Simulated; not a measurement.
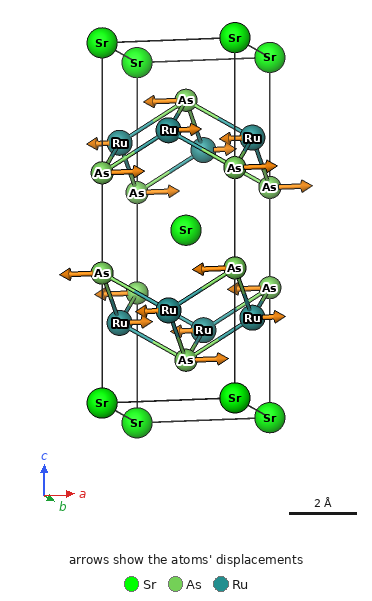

One vibrational mode of crystalline SrAs$_{2}$Ru$_{2}$ at the zone centre. The orange arrows are the displacements of the atoms (eigenvector over the root of the mass), of arbitrary overall length and sign. A ball-and-stick model of the conventional cell (2 times the calculation's cell), seen from a free direction. Lengths and directions refer to the drawn axes. Only the shorter bonds are drawn.

These are results of DFT PBEsol, scalar-relativistic, plane waves, PAW, not measurements.

Input
```yaml
crystal:
  lattice:
    - [-2.0789356295, 2.0789356295, 5.5160670482]
    - [2.0789356295, -2.0789356295, 5.5160670482]
    - [2.0789356295, 2.0789356295, -5.5160670482]
  atoms:
    - { symbol: Sr, position: [0.0, 0.0, 0.0] }
    - { symbol: As, position: [0.6392254177, 0.6392254177, 0.0] }
    - { symbol: As, position: [0.3607745823, 0.3607745823, 0.0] }
    - { symbol: Ru, position: [0.25, 0.75, 0.5] }
    - { symbol: Ru, position: [0.75, 0.25, 0.5] }
basis:
  ecutwfc: 420
kpoints:
  mp_grid: { grid: [12, 12, 12] }
hamiltonian:
  xc: pbesol
scf:
  occupations: { method: fermi_dirac, width: 0.15 }
output:
  eigenvalues: true
phonons:
  method: dfpt
  eigenvectors: true
```

Launched with:
```bash
dft run input.yaml --threads 2 --pin off --max-ram 7168MiB --backend cpu --events-out ev --progress --plain --runs-dir out
```

The frequencies depend somewhat on the k-mesh and the smearing.

> What mode is this, and where does it lie in the spectrum?

This is the E_g mode (doubly degenerate; one member of the set is drawn) at 147 cm⁻¹, optical level 3 of 8, counted from below, Raman-active by symmetry. The Sr atoms stay at rest; atoms of one kind move against one another, with no net shift of any sublattice; the kinetic energy is shared as As 61 %, Ru 39 %.

Timing: the PBEsol phonon run behind this took 9.6 min of wall time on 2 threads of AMD EPYC 7R13 (Zen 3), with a peak memory of 3.5 GiB. The host was shared, so the time is rough. The program was a development build.
